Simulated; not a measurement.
System: RbAu, space group Pm-3m (No. 221).

The given structure:
```yaml
crystal:
  lattice:
    - [4.09800, 0.00000, 0.00000]
    - [0.00000, 4.09800, 0.00000]
    - [0.00000, 0.00000, 4.09800]
  atoms:
    - { symbol: Rb, position: [0.50000, 0.50000, 0.50000] }
    - { symbol: Au, position: [0.00000, 0.00000, 0.00000] }
```

Computed with an electronic-structure code: biaxial strain in the xy plane and strain along z of a crystal, fractional coordinates fixed, by plane-wave density functional theory with PAW datasets, free energies less that of the undisturbed cell. Level: LDA, no spin polarisation.

```json
{"setting": "wave cutoff", "value": "420 eV"}
{"setting": "k mesh", "value": "8×8×8"}
{"setting": "occupations", "value": "Gaussian"}
{"setting": "smearing width", "value": "0.03 eV"}
{"setting": "k shift", "value": "(0, 0, 0) (mesh steps)"}
{"setting": "start", "value": "as given"}
```

What does the calculation give for the map of the energy change over strain zz and strain xx = yy? The grid: strain zz −0.03, −0.015, 0, 0.015, 0.03 ; strain xx = yy −0.03, −0.015, 0, 0.015, 0.03.

At the origin a neighbouring grid point lies 19.38 meV/atom lower, so the given structure isn't at the minimum of this landscape. The energy change is least, −32.86 meV/atom, at strain zz of −0.03 and strain xx = yy of −0.03, and largest, 52.54 meV/atom, at strain zz of 0.03 and strain xx = yy of 0.03. Near the origin the softest direction lies along strain zz, turned by about 21° so that strain xx = yy takes the opposite sign; the curvature across the valley is 4.6 times that along it.

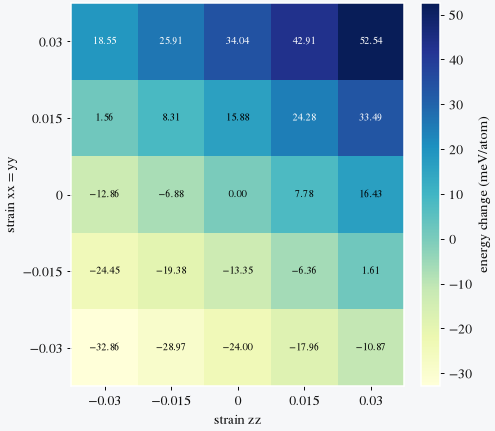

Limits of the calculation: gap closes along the scan on a mesh chosen for the insulator; narrow smearing for a metal; reference crystal is not relaxed.

Time and hardware: 25 of the runs behind this (LDA single point; inputs of 2 atoms) took 1.1 to 3.2 s of wall time each (median 2.1 s), on one thread of Arm Neoverse V1 or Intel Xeon 6975P-C (Granite Rapids). Launch command: `dft run input.yaml --threads 1 --pin off --max-ram 2560MiB --backend cpu --events-out ev --progress --plain --runs-dir out`. The hosts were shared with other jobs. The program was a development build.
